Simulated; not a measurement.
Input structure:

```
CELL_PARAMETERS angstrom
3.01094 1.73837 -2.43993
0.00000 3.47673 2.43993
3.01094 -1.73837 2.43993
ATOMIC_POSITIONS crystal
O 0.50000 0.00000 0.00000
O 0.00000 0.00000 0.50000
O 0.00000 0.50000 0.00000
Co 0.00000 0.00000 0.00000
O 0.50000 0.50000 0.50000
Co 0.50000 0.00000 0.50000
Co 0.50000 0.50000 0.00000
Co 0.00000 0.50000 0.50000
```

### Give a crystallographic description of this input.

The solid is CoO. Strictly the space group is R-3m (No. 166, within 0.01 Å). It is a distorted form of a face-centred cubic structure, space group Fm-3m (No. 225) within 0.25 Å: rock salt (NaCl type). It has 8 atoms to the cell (4 Co, 4 O). Each O has six Co in an octahedral arrangement at 2.12 Å. Each Co has six O in an octahedral arrangement at 2.12 Å. The bonds build a three-dimensional framework.

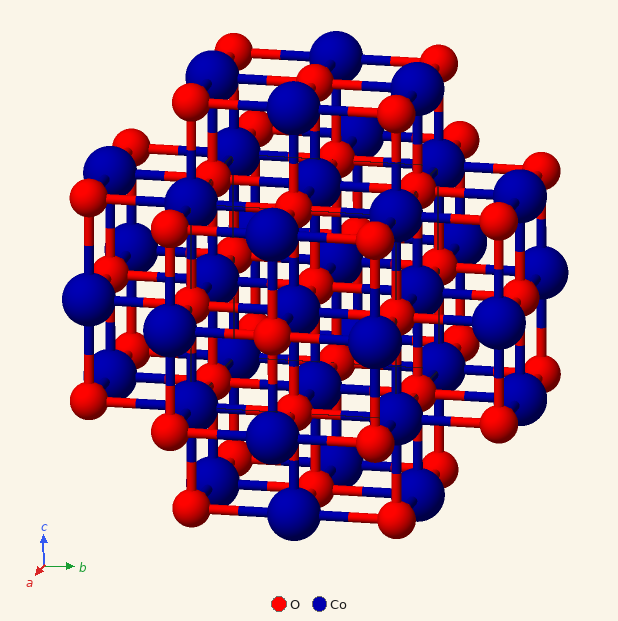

The structure above is drawn in ball-and-stick style and viewed slightly off an axis. The lines enclose the drawn cell (a repeat of the simulation cell); boundary atoms appear with their images. Atoms just outside the outline that bond to atoms inside are added. Colours: cobalt blue, oxygen red.

The initial geometry was a structure listed in the Materials Project. Earlier steps of the study, as a rule a relaxation of our own, may have changed the cell and positions, so they can lie some per cent off the listed ones. A calculation with the program used it as input.

At this level of theory the run's own cell isn't at rest (stretched, at -18 GPa), so its distances can differ from those at equilibrium, the more so the softer the solid.

Time and hardware: the LDA single point behind this (2 atoms in its input) took 91 s (wall time) on one thread of AMD EPYC (Zen 3), with a peak memory of 0.61 GiB. Command: `dft run input.yaml --threads 1 --pin off --max-ram 2560MiB --backend cpu --events-out ev --progress --plain --runs-dir out`. The host was shared with other jobs. The program was a development build.
